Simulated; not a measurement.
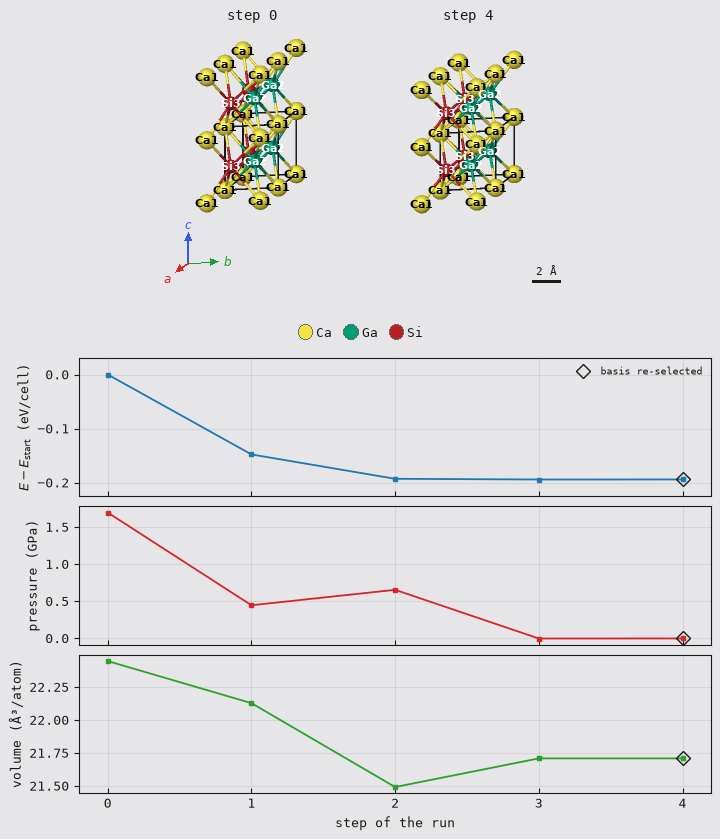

First and last geometry of a relaxation of solid CaGaSi (a generated structure, set up in P-6m2), with the history of the run. A ball-and-stick model of the cell of the calculation, repeated 2 × 1 × 2 with one cell outlined, seen slightly off an axis.

Case: Ba → Ca on all its sites, cell and atoms relaxed.

All numbers below come from DFT PBE, scalar-relativistic, plane waves, PAW. Set-up: plane-wave cutoff 420 eV; k-point mesh 12 × 12 × 10; occupations gaussian; smearing width 0.1 eV; no spin polarisation; cell and atoms relaxed; force threshold 0.01 eV/Å; at most 60 steps.

**Read the history and describe the run.**

It converged. No atom moves by more than 0.005 Å relative to the cell. The drawn cell changes as follows: a = b 4.013 → 4.149 Å (+3.4 %), c 4.827 → 4.369 Å (−9.5 %); the volume changes by −3.3 %. Among the contacts that change: Ca1–Ga2 3.346 → 3.242 Å, Ca1–Si3 3.346 → 3.242 Å, Ga2–Si3 2.317 → 2.395 Å. The space group stays P-6m2 (No. 187). The energy falls by 0.194 eV per cell of the calculation in 3 accepted moves (4 points after the start). All forces vanish by symmetry, so only the cell relaxes. The pressure goes from 1.69 to 0.00 GPa. At 1 point the geometry stayed and the basis and grid were re-selected for the new cell (energy shift of 0.1 meV per cell of the calculation at most each time). The run took of the order of 70 core-seconds on a shared host.

| step | E − E(0), meV/atom | pressure, GPa | volume, Å³/atom | note |
| --- | --- | --- | --- | --- |
| 0 | 0.00 | 1.69 | 22.447 |  |
| 1 | -49.27 | 0.45 | 22.128 |  |
| 2 | -64.31 | 0.65 | 21.492 |  |
| 3 | -64.73 | 0.00 | 21.709 |  |
| 4 | -64.71 | 0.00 | 21.709 | same geometry, new basis |
